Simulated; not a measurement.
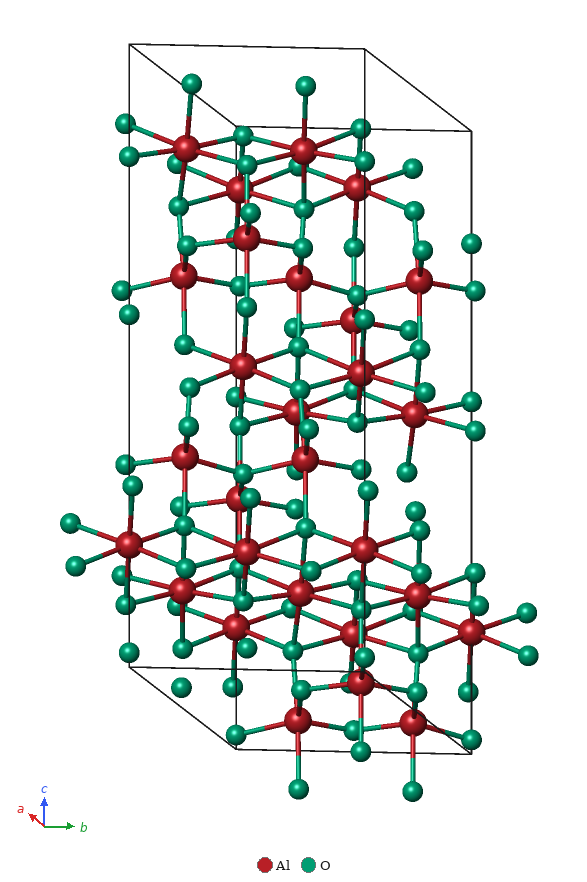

This ball-and-stick model is shown from a general direction. The conventional unit cell is outlined; an atom on or near a face, edge or corner is repeated at each equivalent position. Some neighbours outside the box are added. Cell: a = 6.031 Å, b = 6.031 Å, c = 17.323 Å, α = 90.00°, β = 90.00°, γ = 120.00°.

Formula: Al7O12. The structure has R3m (No. 160) symmetry and a rhombohedral (trigonal R) lattice. Content of the cell: 21 Al, 36 O (Z = 3). Al takes three kinds of site: 3a with six O in a distorted octahedral arrangement at about 1.9 Å; 9b with six O in a distorted octahedral arrangement at about 1.9 to 2.1 Å; 9b with five O in a distorted trigonal bipyramidal arrangement at about 1.7 to 2.0 Å. With all contacts inside bonding distance counted, the coordination numbers are O 2 to 4 (mean 3.2). The bonds build a three-dimensional framework.

The initial geometry was a structure listed in the Materials Project. Later steps of the study changed the cell or its atoms. It was set up as input for a calculation with the program.

The PBEsol path search behind this (19 atoms in its input) was stopped at its time limit after 45 min of wall time on 4 threads of Arm Neoverse N1, with a peak memory of 3.7 GiB. The host was shared with other jobs. The program was a development build.
